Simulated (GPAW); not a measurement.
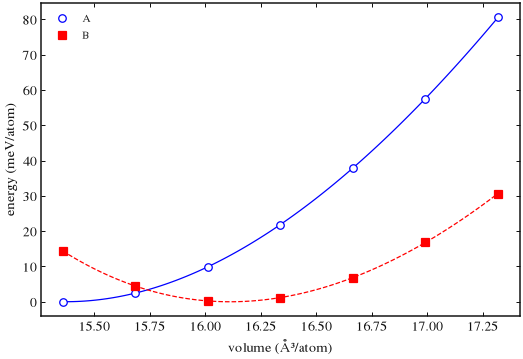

The figure compares two calculations of the energy against volume, each curve from its own zero. The first is for TiAl, space group P4/mmm (No. 123).

The cell holds 2 atoms.

Computed with GPAW 26.7.0: PAW DFT in plane waves, on a grid or in atomic orbitals, no spin polarisation; energies at scaled volumes of the given cell, shape and fractions fixed, counted from the fit's minimum, third-order Birch-Murnaghan fit. Level: r2SCAN.

k mesh 9×9×7; occupations Fermi–Dirac; smearing width 0.05 eV; potentials GPAW PAW data sets (gpaw data 1.2.1); wave cutoff 600 eV; program settings basis pw.

In the second, the level changes from r2SCAN to LDA.

**Which of A and B is the second calculation, and what did the change do?**

A. The equilibrium volume falls from 16.11 to 15.37 Å³/atom (−4.6 %) and the bulk modulus rises from 122 to 128 GPa (+4.9 %).

For both, limits of the calculation: the fit and the printed pressures may not fully agree, or the minimum may lie near the end of the range; the atomic fractions, and in a volume scan the shape, are frozen while scaling, which makes layered, chain and framework solids too stiff.

V0 and the bulk modulus come from third-order Birch–Murnaghan fits.

Wall time of the runs with 2 atoms in the input: LDA equation of state, 1.8 min; r2SCAN equation of state, 6.4 min. They ran on one thread of Arm Neoverse V2. The times give a sense of scale, and aren't a controlled comparison. The hosts were shared with other jobs, which can slow a run.
